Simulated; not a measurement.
System: Al3Cu.

Input file:

```
crystal:
  lattice:
    - [4.0203468973, 0.0, 0.0]
    - [0.0, 4.0203468973, 0.0]
    - [0.0, 0.0, 3.745147503]
  atoms:
    - { symbol: Al, position: [0.0, 0.4776002414, 0.5] }
    - { symbol: Al, position: [0.5, 0.0, 0.5] }
    - { symbol: Al, position: [0.5, 0.5223997586, 0.0] }
    - { symbol: Cu, position: [0.0, 0.0, 0.0] }
basis:
  ecutwfc: 520.0
kpoints:
  mp_grid: { grid: [10, 10, 10] }
hamiltonian:
  xc: pbe
  pseudopotentials: { kind: paw, paw: { folder: soft_1 } }
scf:
  occupations: { method: gaussian, width: 0.15 }
output:
  forces: true
  stress: true
  eigenvalues: true
  write_density: true
  write_potential: true
  elf: true
  volumetric_format: npy
```

Launched as:

```sh
dft run input.yaml --threads 2 --pin off --max-ram 4096MiB --backend cpu --events-out ev --progress --plain --runs-dir out
```

Below, planes, directions and counts refer to the conventional cell (a = 3.75 Å, b = 4.02 Å, c = 4.02 Å, α = 90.00°, β = 90.00°, γ = 90.00°).

Space group Pmm2; a point of a scan over the structure, not its minimum; a structure from a database of computed crystals, not necessarily the ambient phase; changed on purpose from its base cell (mode 8 frozen in at -0.088 Å, strain +e along z and -e/2 along x and y -0.0467); not relaxed (largest force 0.4 eV/Å); computed without spin polarisation; PAW files of the earlier set (soft_1).

Level of theory: DFT PBE, scalar-relativistic, plane waves, PAW.

**Predict the valence pseudo-density and electron localisation function between the atoms.**

Al–Cu (2.68 Å): the density is about 0.23 e/Å³ at the midpoint; the ELF is about 0.45 at the midpoint.
Al–Al (2.68 Å): the density is about 0.24 e/Å³ at the midpoint; the ELF peaks at about 0.70 between the atoms.
Al–Cu (2.75 Å): the density is about 0.22 e/Å³ at the midpoint; the ELF is about 0.40 at the midpoint.

**Does the calculation make it a metal, or give it a gap?**

It has no gap at the Fermi level in this calculation.

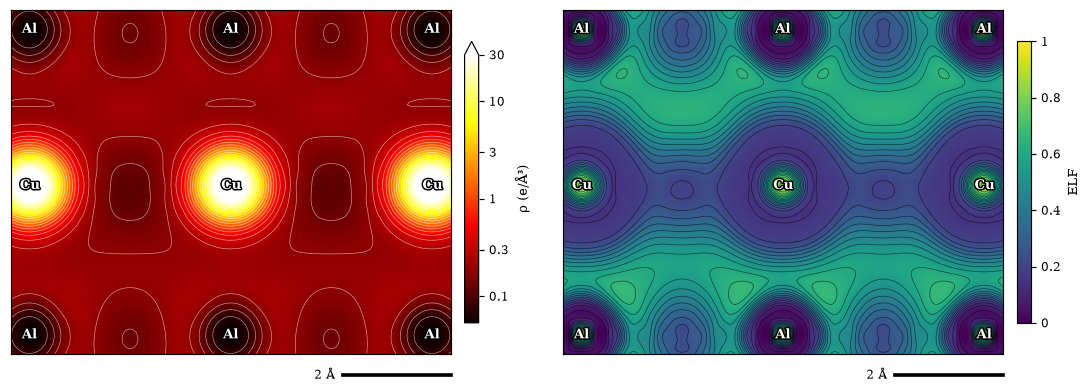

Computed valence pseudo-density and electron localisation function on the (011̄) plane of the conventional cell, in this order. 

In a PAW calculation such maps are meaningful between the atoms, not at the nuclei.

Time and hardware: the PBE single point behind this (4 atoms in its input) took 42 s of wall time on 2 threads of Arm Neoverse N1, with a peak memory of 0.57 GiB. The host was shared, so the time is rough. The program was a development build.
